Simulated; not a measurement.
# Run report: IrO2, geometry relaxation (part 2 of 2)

The same run, continued: IrO2 (P4₂/mnm, 6 atoms in the cell); DFT PBE, scalar-relativistic, plane waves, PAW, no spin polarisation; cutoff 420 eV, 8×8×12 k-mesh, Gaussian smearing of 0.1 eV. The structure derives from an entry of the Crystallography Open Database.

Geometry of the input (Å; fractional positions):
```
4.5051  0.0000  0.0000
0.0000  4.5051  0.0000
0.0000  0.0000  3.1586
Ir 0.0000  0.0000  0.0000
Ir 0.5000  0.5000  0.5000
O  0.3077  0.3077  0.0000
O  0.1923  0.8077  0.5000
O  0.6923  0.6923  0.0000
O  0.8077  0.1923  0.5000
```

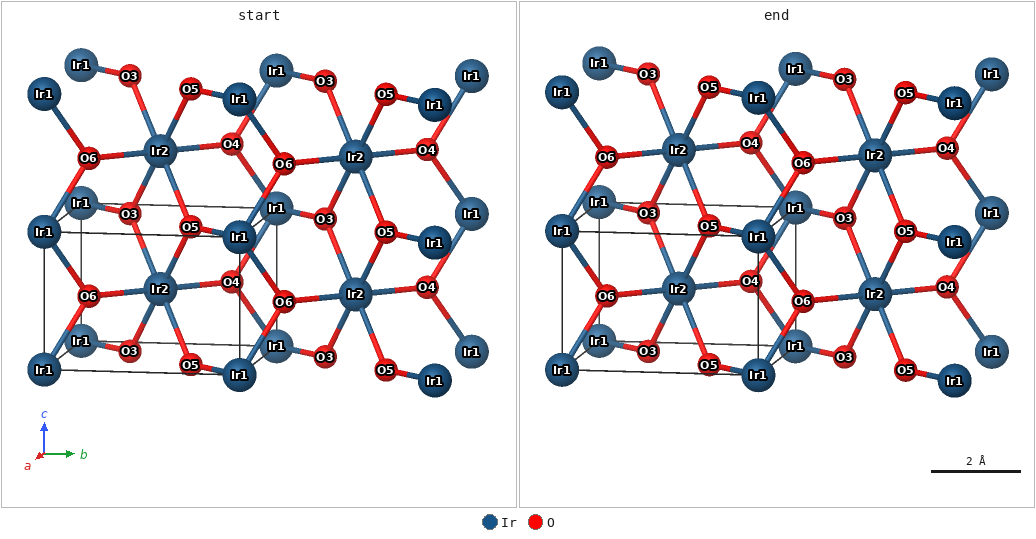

Figure 1. Before (left) and after (right) the relaxation, at one scale (ball-and-stick view of the cell of the calculation, repeated 1 × 2 × 2, seen slightly off an axis). After 4 geometry steps the energy has fallen by 3.0 meV per atom. Largest force component: 0.067 eV/Å at the start, 0.00012 eV/Å at the end. Pressure: 4.98 GPa at the start and 0.01 GPa at the end. 1 further SCF at an unchanged geometry re-selected the plane-wave basis for the new cell. The largest moves relative to the cell, 0.005 Å, are those of O3, O4, O5 and O6. Ir stays in place. The volume changes by +1.7 %, with a = b 4.505 → 4.529 Å (+0.5 %), c 3.159 → 3.180 Å (+0.7 %). Among the contacts that change: Ir1–O3 1.960 → 1.975 Å, Ir1–O4 1.999 → 2.008 Å. The space group stays P4_2/mnm (No. 136). The energy change given includes the shifts at the re-selections in mid-walk, which come without any move. A last SCF at the same geometry on a re-selected plane-wave basis shifts the energy by next to nothing (0.0 meV per atom). (Atoms are counted from 1 in the order of the input.)

```
basis re-selected at this cell: Δ(F+E_penalty+E_count) = -6.800e-5 eV, ΔP = +0.001 GPa vs the last step (what re-selecting the basis moved, of the pressure what is left beyond the Pulay correction that the steps carried, after the strain that the cell walked since its last selection, with what the two solves' SCF thresholds leave and, on support functions, any second-order correction that the steps lacked; it is no measure of the basis error at this ecutwfc). This SCF's stress stands 9.13e-3 GPa from its target on what of the cell is left free (relax.cell.stress_tol is 5.00e-2 GPa) and its largest allowed force component is 1.21e-4 eV/Å (relax.f_tol is 1.00e-2 eV/Å): within both
SCF converged after 4 iterations
Free energy (F): -26135.262064 eV
Harris-Foulkes:  -26135.262064 eV  (|F-HF|=1.82e-11)
Internal energy: -26135.249124 eV  (E = F + TS)
E sigma→0 (E₀):  -26135.255594 eV
Entropy (-TS):   -0.012940 eV (-2.157 meV/atom)
Fermi energy:    14.063661 eV
--- Per-component energies (eV) ---
  E_band       = -476.618511
  E_kinetic    = 1938.690305
  E_local      = -4507.252188  (includes V_loc(G=0)·N_el)
  E_nonlocal   = 338.782956
  E_hartree    = 1663.154821
  E_xc         = -824.663431
  E_vxc        = -968.411477  (∫ρ·V_xc dr)
  E_paw        = -19078.162625  (= ΣΔE_a)
  E_vpaw       = -604.747775  (= ΣTr[D̂ρ^β])
  E_aug_tail   = 0.010050  (compensation charges beyond the density's cutoff)
  E_ewald      = -5665.809012
  E_smearing   = -0.012940  (= −TS)
  E_closure    = -0.000000  (closes the sum)
  Σ components = -26135.262064   (vs F -26135.262064, Δ=0.00e0)
--- Forces (eV/Å), atoms counted from 1 ---
  atom   1  Ir     0.00000000     0.00000000     0.00000000
  atom   2  Ir    -0.00000000    -0.00000000     0.00000000
  atom   3  O     -0.00012083    -0.00012083     0.00000000
  atom   4  O      0.00012083    -0.00012083     0.00000000
  atom   5  O      0.00012083     0.00012083     0.00000000
  atom   6  O     -0.00012083     0.00012083     0.00000000
  max |Σ_I F_I| component: 6.94e-18 eV/Å
--- Stress (GPa, compression-positive) ---
        0.006773       0.000000       0.000000
        0.000000       0.006773       0.000000
        0.000000       0.000000       0.009133
  P = ⅓ Tr σ = 0.0076 GPa (0.076 kbar)
--- Band table (eV; the first three rows and the last of 105) ---
  k-point 0: bands = ["-79.2714", "-79.2700", "-36.2535", "-36.2535", "-36.1467", "-36.1321", "-35.9945", "-35.9945", "-6.9906", "-5.8182", "-4.7784", "-4.7784", "4.4094", "4.6631", "6.2430", "6.2430", "6.3679", "8.9915", "9.2518", "9.2518", "10.5129", "11.1797", "11.1797", "11.5297", "11.7075", "11.7075", "11.7565", "11.8172", "11.9150", "14.7880", "15.2700", "18.1590", "18.1590", "18.1636", "19.6531"]
  k-point 1: bands = ["-79.2712", "-79.2698", "-36.2530", "-36.2530", "-36.1534", "-36.1392", "-35.9936", "-35.9936", "-6.9257", "-5.7824", "-4.8156", "-4.8156", "4.5038", "4.7318", "6.2904", "6.2904", "6.4382", "8.7152", "9.3158", "9.3158", "10.0613", "10.7090", "10.7090", "11.6844", "11.8117", "11.8338", "11.9947", "12.1791", "12.1791", "14.9549", "15.1997", "17.9650", "17.9650", "18.3705", "19.5150"]
  k-point 2: bands = ["-79.2707", "-79.2695", "-36.2515", "-36.2515", "-36.1713", "-36.1587", "-35.9912", "-35.9912", "-6.7411", "-5.6883", "-4.9152", "-4.9152", "4.7776", "4.9254", "6.4268", "6.4268", "6.6475", "8.0843", "9.2730", "9.4756", "9.4756", "10.0934", "10.0934", "11.3194", "11.9627", "12.1052", "12.2236", "12.8068", "12.8068", "14.9966", "15.3813", "17.5218", "17.5218", "18.6717", "19.3952"]
  k-point 104: bands = ["-79.2682", "-79.2682", "-36.2461", "-36.2461", "-36.2408", "-36.2408", "-35.9814", "-35.9814", "-5.4858", "-5.4858", "-5.4019", "-5.4019", "5.9476", "5.9476", "6.3851", "6.3851", "6.7903", "6.7903", "8.4593", "8.4593", "9.8283", "9.8283", "10.8641", "10.8641", "12.2963", "12.2963", "12.8681", "12.8681", "13.5996", "13.5996", "16.2576", "16.2576", "17.2320", "17.2320", "23.3527"]
--- Relaxed structure (5 steps of the walk, 5 accepted, 2 SCFs on fresh bases) ---
  F+E_penalty+E_count = -26135.26206421 eV   max|allowed force component| = 1.208e-4 eV/Å   (the final SCF, on the basis selected at the relaxed cell)
  cell:  # Å, volume = 65.2195 Å³
    - [4.528840756018231, -4.344313457476914e-34, 0.0]
    - [-4.344313457476914e-34, 4.528840756018231, 0.0]
    - [0.0, 0.0, 3.1798236571228595]
  atoms:
    - { symbol: Ir, position: [-2.2710933896155897e-35, -1.604407112658252e-20, 0.0] }
    - { symbol: Ir, position: [0.5000000000000001, 0.5000000000000001, 0.5000000000000001] }
    - { symbol: O, position: [0.30841606647759956, 0.30841606647759956, 0.0] }
    - { symbol: O, position: [0.19158393352240044, 0.8084160664775996, 0.5000000000000001] }
    - { symbol: O, position: [0.6915839335224006, 0.6915839335224006, 0.0] }
    - { symbol: O, position: [0.8084160664775996, 0.19158393352240044, 0.5000000000000001] }
```

Trajectory as extended XYZ (Å, eV, eV/Å), 7 frames, from step=1 to step=7
```
6
Lattice="4.5051 0.0000 0.0000 0.0000 4.5051 0.0000 0.0000 0.0000 3.1586" Properties=species:S:1:pos:R:3:forces:R:3 step=1 energy=-26135.24401 pressure_GPa=4.98
Ir    0.0000    0.0000    0.0000    0.0000   0.0000   0.0000
Ir    2.2525    2.2525    1.5793    0.0000   0.0000   0.0000
O     1.3862    1.3862    0.0000    0.0666   0.0666   0.0000
O     0.8663    3.6388    1.5793   -0.0666   0.0666   0.0000
O     3.1189    3.1189    0.0000   -0.0666  -0.0666   0.0000
O     3.6388    0.8663    1.5793    0.0666  -0.0666   0.0000
6
Lattice="4.5235 0.0000 0.0000 0.0000 4.5235 0.0000 0.0000 0.0000 3.1829" Properties=species:S:1:pos:R:3:forces:R:3 step=2 energy=-26135.25659 pressure_GPa=0.14
Ir    0.0000    0.0000    0.0000    0.0000   0.0000   0.0000
Ir    2.2617    2.2617    1.5915    0.0000   0.0000   0.0000
O     1.3953    1.3953    0.0000    0.0149   0.0149   0.0000
O     0.8665    3.6570    1.5915   -0.0149   0.0149   0.0000
O     3.1282    3.1282    0.0000   -0.0149  -0.0149   0.0000
O     3.6570    0.8665    1.5915    0.0149  -0.0149   0.0000
6
Lattice="4.5283 0.0000 0.0000 0.0000 4.5283 0.0000 0.0000 0.0000 3.1793" Properties=species:S:1:pos:R:3:forces:R:3 step=3 energy=-26135.25648 pressure_GPa=-0.03
Ir    0.0000    0.0000    0.0000    0.0000   0.0000   0.0000
Ir    2.2642    2.2642    1.5897    0.0000   0.0000   0.0000
O     1.3963    1.3963    0.0000    0.0092   0.0092   0.0000
O     0.8679    3.6604    1.5897   -0.0092   0.0092   0.0000
O     3.1321    3.1321    0.0000   -0.0092  -0.0092   0.0000
O     3.6604    0.8679    1.5897    0.0092  -0.0092   0.0000
6
Lattice="4.5283 0.0000 0.0000 0.0000 4.5283 0.0000 0.0000 0.0000 3.1793" Properties=species:S:1:pos:R:3:forces:R:3 step=4 energy=-26135.26210 pressure_GPa=0.11
Ir    0.0000    0.0000    0.0000    0.0000   0.0000   0.0000
Ir    2.2642    2.2642    1.5897    0.0000   0.0000   0.0000
O     1.3963    1.3963    0.0000    0.0091   0.0091   0.0000
O     0.8679    3.6604    1.5897   -0.0091   0.0091   0.0000
O     3.1321    3.1321    0.0000   -0.0091  -0.0091   0.0000
O     3.6604    0.8679    1.5897    0.0091  -0.0091   0.0000
6
Lattice="4.5284 0.0000 0.0000 0.0000 4.5284 0.0000 0.0000 0.0000 3.1796" Properties=species:S:1:pos:R:3:forces:R:3 step=5 energy=-26135.26206 pressure_GPa=0.08
Ir    0.0000    0.0000    0.0000    0.0000   0.0000   0.0000
Ir    2.2642    2.2642    1.5898    0.0000   0.0000   0.0000
O     1.3968    1.3968    0.0000   -0.0057  -0.0057   0.0000
O     0.8674    3.6611    1.5898    0.0057  -0.0057   0.0000
O     3.1316    3.1316    0.0000    0.0057   0.0057   0.0000
O     3.6611    0.8674    1.5898   -0.0057   0.0057   0.0000
6
Lattice="4.5288 0.0000 0.0000 0.0000 4.5288 0.0000 0.0000 0.0000 3.1798" Properties=species:S:1:pos:R:3:forces:R:3 step=6 energy=-26135.26200 pressure_GPa=0.01
Ir    0.0000    0.0000    0.0000    0.0000   0.0000   0.0000
Ir    2.2644    2.2644    1.5899    0.0000   0.0000   0.0000
O     1.3968    1.3968    0.0000   -0.0001  -0.0001   0.0000
O     0.8677    3.6612    1.5899    0.0001  -0.0001   0.0000
O     3.1321    3.1321    0.0000    0.0001   0.0001   0.0000
O     3.6612    0.8677    1.5899   -0.0001   0.0001   0.0000
6
Lattice="4.5288 0.0000 0.0000 0.0000 4.5288 0.0000 0.0000 0.0000 3.1798" Properties=species:S:1:pos:R:3:forces:R:3 step=7 energy=-26135.26206 pressure_GPa=0.01
Ir    0.0000    0.0000    0.0000    0.0000   0.0000   0.0000
Ir    2.2644    2.2644    1.5899    0.0000   0.0000   0.0000
O     1.3968    1.3968    0.0000   -0.0001  -0.0001   0.0000
O     0.8677    3.6612    1.5899    0.0001  -0.0001   0.0000
O     3.1321    3.1321    0.0000    0.0001   0.0001   0.0000
O     3.6612    0.8677    1.5899   -0.0001   0.0001   0.0000
```

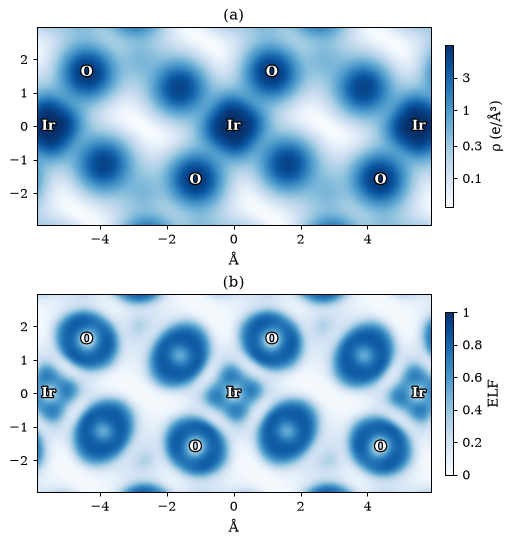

Figure 2. (a) valence electron density; (b) ELF on the (111) plane of the conventional cell. The plane passes through Ir and O nuclei. Ir–O (1.98 Å): ρ is about 0.93 e/Å³ halfway; the ELF is about 0.20 at the midpoint (no shared pair; the contact is polar). Away from the nuclei the density in this plane falls to 0.04 e/Å³ at its lowest. The strong features right at Ir lie inside the PAW spheres (semicore, d or f shells) and say nothing about bonding. The plotted fields are those of the smooth pseudo-waves, so they aren't physical inside the PAW spheres.

Results in brief

| quantity | value |
| --- | --- |
| outcome | converged |
| space group (tolerance 0.01 Å) | P4₂/mnm (136) |
| electrons treated | 58 |
| free energy | −26135.2621 eV |
| Fermi energy | 14.064 eV |
| gap on the k-point mesh | none (metallic) |
| pressure | 0.01 GPa |
| final volume | 65.22 Å³ |
| largest force (length of the vector) at the end | under 0.001 eV/Å |
| final cell | a = 4.529 Å, b = 4.529 Å, c = 3.180 Å, α = 90.00°, β = 90.00°, γ = 90.00° |
| hardware | 4 threads of Intel Xeon @ 2.50GHz (Skylake/Cascade Lake), 12 GiB of memory available, shared host |
| wall time | 41 s (CPU time 2.2 min) |
| peak memory | 0.72 GiB |

Remarks

Spin–orbit coupling is left out, which matters for Ir.
